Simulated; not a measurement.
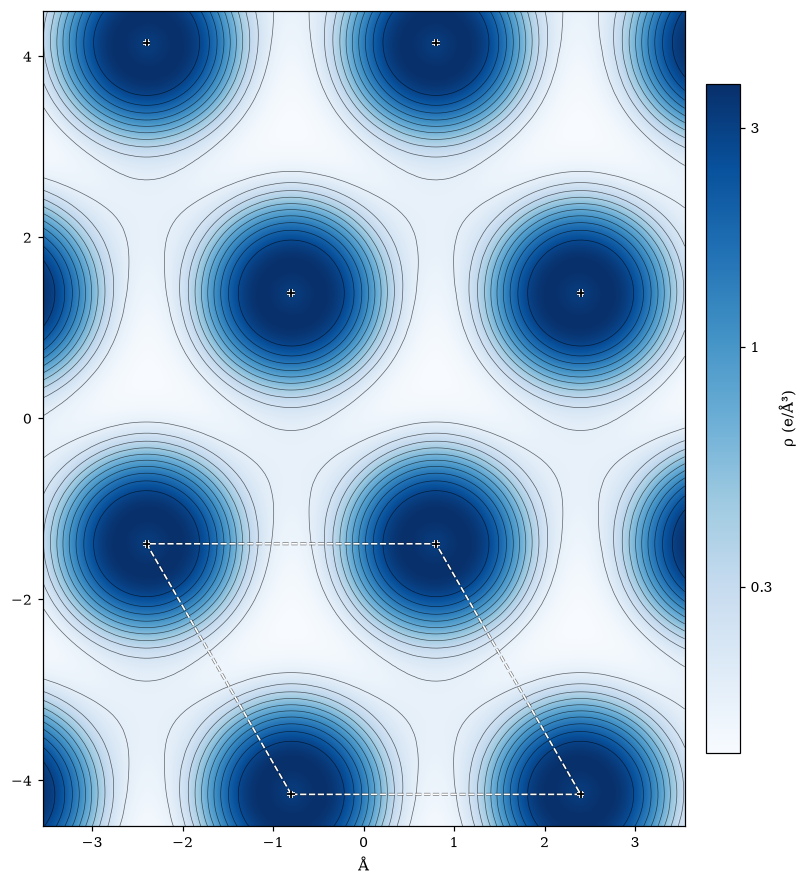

The valence charge density (pseudo) on a plane through atoms (crosses mark nuclei in the plane).

Method: Kohn-Sham DFT of a periodic cell, PBEsol, built-in PAW.

Candidates:
A. CrSiTe$_{3}$, a = 6.83 Å, b = 6.83 Å, c = 21.77 Å, α = 90.00°, β = 90.00°, γ = 120.00°. Space group R-3; a structure from a database of computed crystals, not necessarily the ambient phase; not relaxed (largest force 0.3 eV/Å); computed pressure about −2 GPa in this cell; spin-polarised.
B. Y, a = 3.20 Å, b = 3.20 Å, c = 10.33 Å, α = 90.00°, β = 90.00°, γ = 120.00°. Space group P6₃/mmc; a structure from a database of computed crystals, not necessarily the ambient phase; computed pressure about 20 GPa in this cell.

Which system is this?

Answer. Candidate B: Y on the (001) plane of the conventional cell, which holds Y. Y–Y (3.20 Å): the density is about 0.15 e/Å³ at the midpoint.

Wall time of the runs: PBEsol cell relaxation (4 atoms), 6.8 s on 2 threads; PBEsol single point (10 atoms), 20 s on 4 threads. They ran on Intel Xeon 6975P-C (Granite Rapids). Each time covers all that its run computed. The hosts were shared with other jobs. The program was a development build.
